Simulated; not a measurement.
# Nb: what the fields show

Input

```
crystal:
  lattice:
    - [0.0, 2.115, 2.115]
    - [2.115, 0.0, 2.115]
    - [2.115, 2.115, 0.0]
  atoms:
    - { symbol: Nb, position: [0.0, 0.0, 0.0], spin: 1.4 }
magnetization:
  spin_polarized: true
  initial_magnetization: 1.4
  spin_locking: { lock_magnetization: hard }
kpoints:
  mp_grid: { grid: [13, 13, 13] }
scf:
  occupations: { method: fermi_dirac, width: 0.05 }
  lower_state_search: "off"
hamiltonian:
  xc: lda
  pseudopotentials: { kind: paw }
output:
  forces: true
  stress: true
  eigenvalues: true
  write_density: true
  write_potential: true
  elf: true
  volumetric_format: npy
```

Run with:

```sh
dft run input.yaml --threads 1 --pin off --max-ram 3072MiB --backend cpu --events-out ev --progress --plain --runs-dir out
```

Below, planes, directions and counts refer to the conventional cell (a = 4.23 Å, b = 4.23 Å, c = 4.23 Å, α = 90.00°, β = 90.00°, γ = 90.00°).

Space group Fm-3m; computed pressure about −5 GPa in this cell; spin-polarised.

All numbers below come from DFT, LDA, PAW with the program's default frozen-core files, scalar-relativistic.

Core electrons are frozen (PAW), and the valence fields are smoothed inside the atomic spheres.

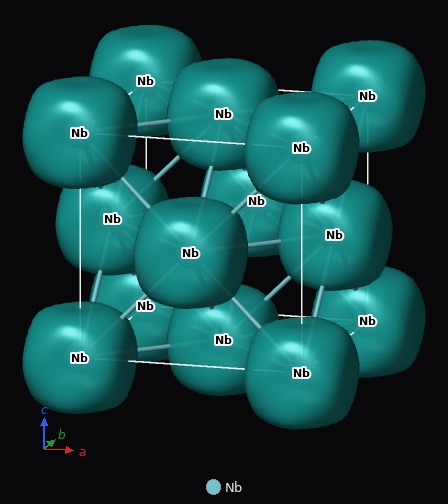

Figure 1. Isosurface of the spin density (up minus down) at +0.08 e/Å³ (teal), seen at an oblique angle. Sticks mark near contacts.

Q: Which atoms carry the moments, and with what signs?

A: The largest spin moments sit on Nb: +1.0 μB (×4) in one cell of 4 atoms: parallel main moments, as they must be, since the calculation's own cell holds one magnetic site. The cell of the calculation (1 atoms) carries 1.4 μB of net spin moment.

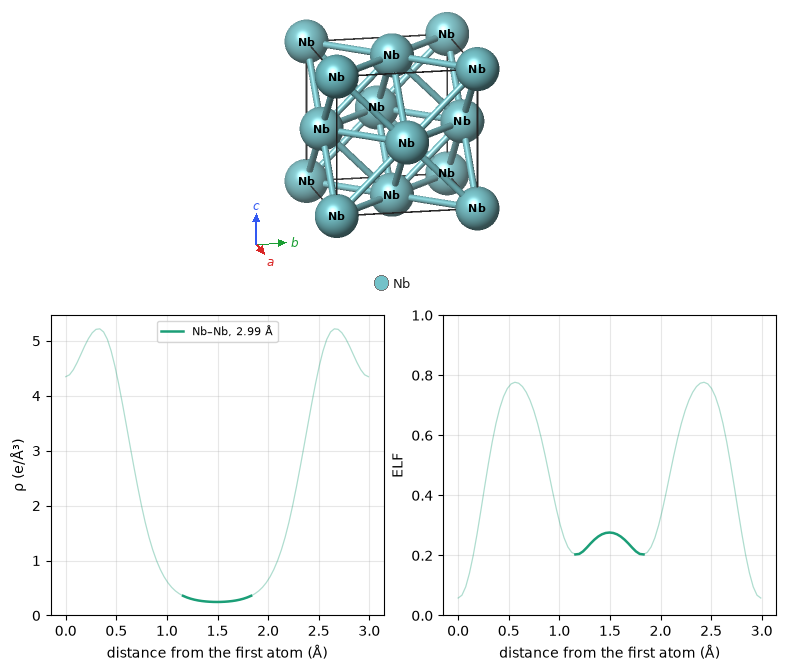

Figure 2. Valence charge density (pseudo) and electron localisation function along straight lines between neighbouring atoms. Thin, pale parts lie inside the atomic spheres. The structure is drawn too.

Q: What can be read from the curves?

A: Nb–Nb (2.99 Å): ρ at the midpoint is about 0.25 e/Å³; the ELF is about 0.30 at the midpoint: no localised pair shows between them.

Q: Metal or insulator at this level of theory?

A: It is gapless in this calculation (a metal or semimetal).

Cost: the run behind this took 4.2 s on one thread of Arm Neoverse V1, with a peak memory of 0.27 GiB. The host was shared with other jobs. The program was a development build.
